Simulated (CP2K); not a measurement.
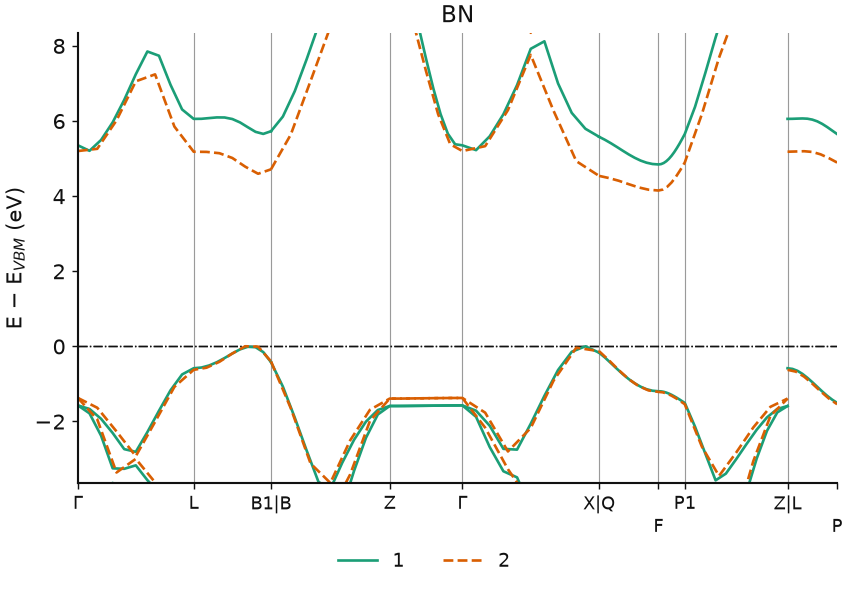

Band structures of BN, space group R3m, 2 atoms in the primitive cell (a = 2.502 Å, c = 10.119 Å (hexagonal axes)), by two methods on the same cell. Each is counted from its own valence-band top.

> Which curve is which? The methods: PBEsol, TB-mBJ.

1 is TB-mBJ; 2 is PBEsol. TB-mBJ gives a gap of 4.84 eV along the path and PBEsol gives a gap of 4.15 eV along the path.

Settings. TB-mBJ: POTENTIAL_UZH N GTH-PBE-q5, B GTH-PBE-q3; TZVP-MOLOPT-PBE-GTH basis, no spin polarisation, no spin-orbit coupling, 12×12×12 k mesh, Fermi-Dirac smearing of 0.05 eV (CP2K 2026.2). PBEsol: POTENTIAL_UZH N GTH-PBE-q5, B GTH-PBE-q3; TZVP-MOLOPT-PBE-GTH basis, no spin polarisation, no spin-orbit coupling, 12×12×12 k mesh, Fermi-Dirac smearing of 0.01 eV (CP2K 2026.2).

In reduced coordinates of the cell that was run, L is (0.5, 0, 0), B1 is (0.5, 0.197, −0.197), B is (0.803, 0.5, 0.197), Z is (0.5, 0.5, 0.5), X is (0.349, 0, −0.349), Q is (0.651, 0.349, 0), F is (0.5, 0.5, 0), P1 is (0.651, 0.651, 0.197) and P is (0.803, 0.349, 0.349). The potentials were made for another functional. The basis of atomic orbitals isn't converged, which shifts gaps and empty levels. The usual form of BN is layered hexagonal. LDA, GGA and most meta-GGA functionals understate gaps. TB-mBJ: this is a model potential without an energy functional, so only levels have meaning.

Wall-clock times with 2 atoms in the input: PBEsol band structure, 40 s on one thread of AMD EPYC 9R45 (Zen 5); TB-mBJ band structure, 2.2 min on one thread of Arm Neoverse V2. Launch command: `OMP_NUM_THREADS=1 cp2k.psmp -i bn_bands.inp -o bn_bands.out`. This isn't a like-for-like benchmark. The hosts were shared with other jobs, which can slow a run.
